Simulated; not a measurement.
## Single-point calculation, with input and output: Ge (part 2 of 2)

Continued. System: Ge (slab, 16 atoms in the cell). Method: DFT PBEsol, scalar-relativistic, plane waves, PAW, no spin polarisation; cutoff 420 eV, 9×6×1 k-mesh, Gaussian smearing of 0.1 eV. The structure derives from a Materials Project entry. It belongs to a series of runs on one base structure; here: (1 0 0) slab cut from the bulk.

Geometry of the input (Å; fractional positions):
```
3.9970  0.0000  0.0000
0.0000  6.5964  0.0000
0.0000  0.0000  26.5383
Ge 0.0000  0.4371  0.2826
Ge 0.0000  0.0629  0.2826
Ge 0.5000  0.9371  0.3261
Ge 0.5000  0.5629  0.3261
Ge 0.5000  0.4371  0.4130
Ge 0.5000  0.0629  0.4130
Ge 0.0000  0.9371  0.4565
Ge 0.0000  0.5629  0.4565
Ge 0.0000  0.4371  0.5435
Ge 0.0000  0.0629  0.5435
Ge 0.5000  0.9371  0.5870
Ge 0.5000  0.5629  0.5870
Ge 0.5000  0.4371  0.6739
Ge 0.5000  0.0629  0.6739
Ge 0.0000  0.9371  0.7174
Ge 0.0000  0.5629  0.7174
```

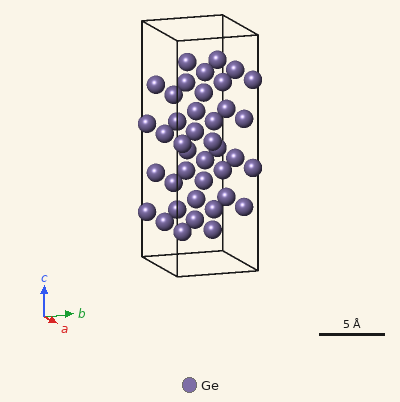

The input geometry (spheres-only view of the 2 × 1 repeat of the cell, with the vacuum cut short, seen slightly off an axis). An atom can appear more than once, as a periodic image.

## Output, continued
```
  k-point 1: bands = ["-22.7763", "-22.7734", "-22.7681", "-22.7652", "-22.7496", "-22.7467", "-22.7397", "-22.7380", "-22.7287", "-22.7250", "-22.6975", "-22.6932", "-22.6881", "-22.6856", "-22.6835", "-22.6747", "-22.6649", "-22.6439", "-22.6435", "-22.6350", "-22.6226", "-22.6155", "-22.6002", "-22.5991", "-22.5914", "-22.5870", "-22.5712", "-22.5661", "-22.5631", "-22.5595", "-22.5535", "-22.5514", "-22.5398", "-22.5384", "-22.5235", "-22.5169", "-22.5160", "-22.5158", "-22.5100", "-22.5039", "-22.4955", "-22.4951", "-22.4909", "-22.4905", "-22.4764", "-22.4702", "-22.4633", "-22.4619", "-22.4589", "-22.4566", "-22.4533", "-22.4470", "-22.4438", "-22.4426", "-22.4291", "-22.4287", "-22.4264", "-22.4214", "-22.3749", "-22.3742", "-22.3484", "-22.3484", "-22.2760", "-22.2760", "-22.2604", "-22.2604", "-22.2530", "-22.2530", "-22.2422", "-22.2422", "-22.2244", "-22.2244", "-22.2152", "-22.2152", "-22.1948", "-22.1948", "-22.1544", "-22.1544", "-22.1270", "-22.1270", "-10.4004", "-9.9057", "-9.2377", "-8.7059", "-8.6989", "-8.2008", "-7.5204", "-7.0763", "-6.0858", "-5.3515", "-4.9371", "-4.8973", "-4.0986", "-2.6700", "-2.1493", "-1.9287", "-1.0522", "-1.0480", "-0.6881", "-0.2308", "-0.0498", "0.2027", "0.3181", "0.6341", "0.6679", "0.6936", "0.7097", "1.1467", "1.5611", "1.6894", "1.7590", "2.0244", "2.3400", "2.7647", "2.9210", "2.9666", "3.2303", "3.2908", "3.4550", "3.7751", "4.2025", "4.5144", "4.9771", "5.1714", "5.1944", "5.3525", "5.3564", "5.6817", "5.7363", "6.1844", "6.2307", "6.2475", "6.5720", "6.7309", "6.8515"]
  k-point 2: bands = ["-22.7690", "-22.7685", "-22.7631", "-22.7571", "-22.7554", "-22.7471", "-22.7418", "-22.7406", "-22.7286", "-22.7246", "-22.7045", "-22.6958", "-22.6859", "-22.6824", "-22.6786", "-22.6741", "-22.6568", "-22.6559", "-22.6529", "-22.6429", "-22.6380", "-22.6292", "-22.6041", "-22.6016", "-22.5879", "-22.5854", "-22.5611", "-22.5607", "-22.5580", "-22.5556", "-22.5529", "-22.5466", "-22.5356", "-22.5249", "-22.5234", "-22.5206", "-22.5200", "-22.5194", "-22.5084", "-22.5004", "-22.4926", "-22.4877", "-22.4872", "-22.4869", "-22.4750", "-22.4690", "-22.4660", "-22.4657", "-22.4528", "-22.4512", "-22.4495", "-22.4493", "-22.4473", "-22.4456", "-22.4356", "-22.4317", "-22.4316", "-22.4299", "-22.3822", "-22.3818", "-22.3453", "-22.3452", "-22.2721", "-22.2721", "-22.2598", "-22.2598", "-22.2507", "-22.2507", "-22.2403", "-22.2403", "-22.2253", "-22.2253", "-22.2151", "-22.2151", "-22.1979", "-22.1979", "-22.1551", "-22.1551", "-22.1287", "-22.1287", "-10.1530", "-9.6600", "-9.2371", "-8.9979", "-8.7439", "-8.4785", "-8.0770", "-7.6161", "-5.6343", "-4.7629", "-4.5192", "-4.0212", "-3.9322", "-3.2507", "-1.9280", "-1.4231", "-1.3042", "-1.2476", "-0.6077", "-0.4616", "-0.0062", "0.1919", "0.3117", "0.5206", "0.5394", "0.7363", "0.7642", "0.8847", "1.0824", "1.3054", "1.6386", "1.7571", "2.1193", "2.5592", "2.7179", "2.8536", "3.3410", "3.3903", "3.6164", "3.7735", "4.2935", "4.5366", "4.7162", "4.7437", "5.0356", "5.4185", "5.5619", "5.9128", "6.1490", "6.2938", "6.3734", "6.4503", "6.5244", "6.5636", "6.9574"]
  k-point 19: bands = ["-22.7746", "-22.7746", "-22.7591", "-22.7591", "-22.7565", "-22.7565", "-22.7466", "-22.7466", "-22.7336", "-22.7336", "-22.6991", "-22.6991", "-22.6684", "-22.6684", "-22.6500", "-22.6500", "-22.6377", "-22.6377", "-22.6324", "-22.6324", "-22.6233", "-22.6233", "-22.6104", "-22.6104", "-22.5862", "-22.5862", "-22.5633", "-22.5633", "-22.5551", "-22.5551", "-22.5499", "-22.5499", "-22.5417", "-22.5417", "-22.5353", "-22.5353", "-22.5205", "-22.5205", "-22.5146", "-22.5146", "-22.4992", "-22.4992", "-22.4921", "-22.4921", "-22.4774", "-22.4774", "-22.4572", "-22.4572", "-22.4467", "-22.4467", "-22.4435", "-22.4435", "-22.4384", "-22.4384", "-22.4357", "-22.4357", "-22.4321", "-22.4321", "-22.3912", "-22.3912", "-22.3301", "-22.3301", "-22.2969", "-22.2969", "-22.2506", "-22.2506", "-22.2458", "-22.2458", "-22.2345", "-22.2345", "-22.2262", "-22.2262", "-22.2157", "-22.2157", "-22.2039", "-22.2039", "-22.1702", "-22.1702", "-22.1110", "-22.1110", "-8.3378", "-8.3378", "-8.0594", "-8.0594", "-7.8601", "-7.8601", "-7.0834", "-7.0834", "-5.7031", "-5.7031", "-5.5862", "-5.5862", "-5.2495", "-5.2495", "-4.9834", "-4.9834", "-1.4895", "-1.4895", "-0.8839", "-0.8839", "-0.6252", "-0.6252", "-0.3706", "-0.3706", "-0.2333", "-0.2333", "-0.0342", "-0.0342", "0.1102", "0.1102", "1.3784", "1.3784", "1.7961", "1.7961", "3.1081", "3.1081", "3.3678", "3.3678", "3.6841", "3.6841", "4.4811", "4.4811", "4.7003", "4.7003", "4.9103", "4.9103", "5.8757", "5.8757", "6.8176", "6.8176", "6.8759", "6.8759", "7.5792", "7.5792", "7.8114"]
```

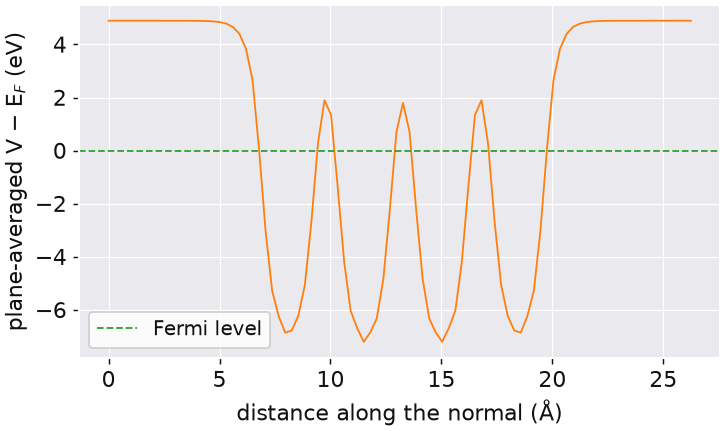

Plane average of the electrostatic potential energy of an electron across the cell, from the Fermi level. The vacuum level lies 4.89 eV above the Fermi level.

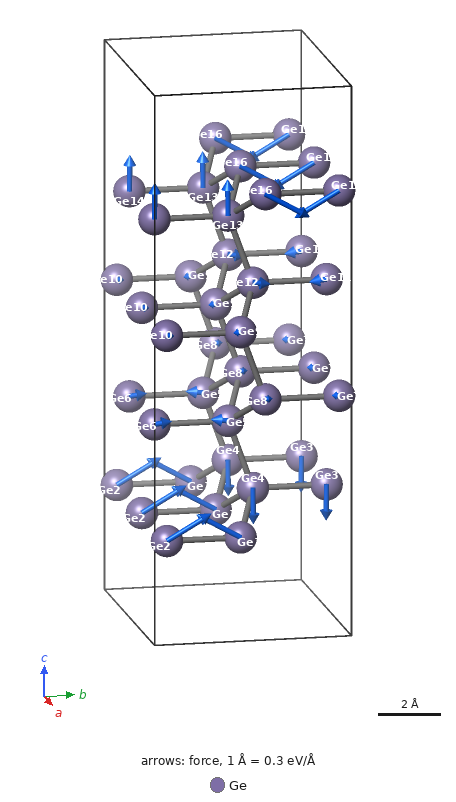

Forces on the atoms as blue arrows (ball-and-stick view of the 2 × 1 repeat of the cell, with the vacuum cut short, seen slightly off an axis; atoms are numbered from 1 in the order of the input). The largest act on Ge1, Ge2, Ge15, Ge16 (0.52 eV/Å); Ge3, Ge4, Ge13, Ge14 (0.37 eV/Å); Ge5, Ge6, Ge11, Ge12 (0.18 eV/Å). The geometry is not a stationary point of this energy.

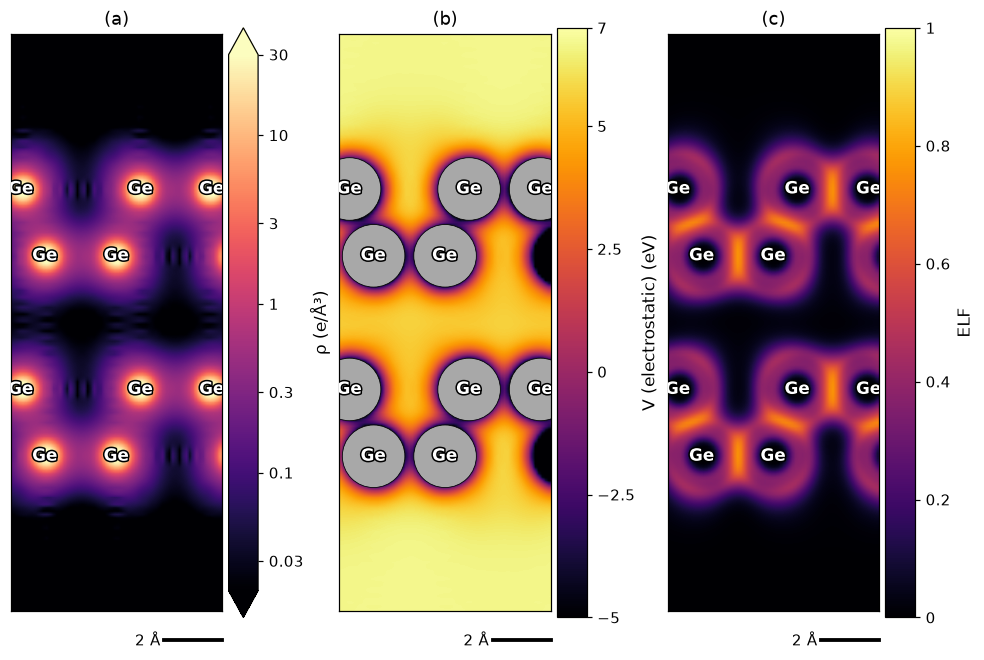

(a) valence pseudo-density; (b) electrostatic potential energy of an electron; (c) electron localisation function on the (100) plane of the calculation cell, a cut from vacuum to vacuum. Grey discs, where drawn, cover atomic cores. Ge–Ge (2.45 Å): ρ at the midpoint is about 0.48 e/Å³; the ELF peaks at about 0.75 between the atoms (a shared electron pair). The density dies away to nearly zero in the vacuum. The plotted fields are those of the smooth pseudo-waves, so they aren't physical inside the PAW spheres.

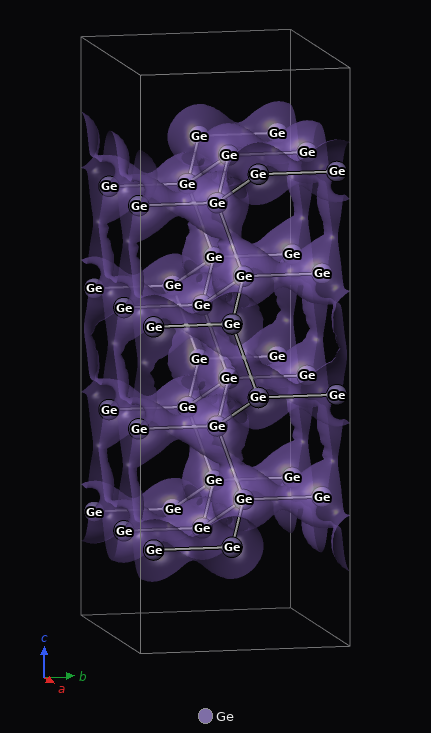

Isosurface of the valence electron density at 0.4 e/Å³ (purple), seen slightly off an axis. Sticks mark near contacts. At this value the density is joined into sheets; it holds about 80 % of the electrons treated as valence (semicore included). On the grid the lowest density along these lines, outside the cores, is 0.48 e/Å³ (Ge–Ge, 2.45 Å).

## Key numbers

```tsv
quantity	value
outcome	converged
electrons treated	224
free energy	−68052.1131 eV
work function, top face	4.89 eV
work function, bottom face	4.89 eV
Fermi energy	1.783 eV
gap on the k-point mesh	none (metallic)
work function (upper face)	4.89 eV
largest force (length of the vector)	0.515 eV/Å
wall time	3.6 min (CPU time 7 min)
peak memory	2 GiB
```

## Notes

Warnings of the run: the exchange-correlation potential is rough where the density is thin.

Hardware used: 2 threads of Intel Xeon at 2.5 GHz (Skylake/Cascade Lake). The host was shared, and the program was a development build.
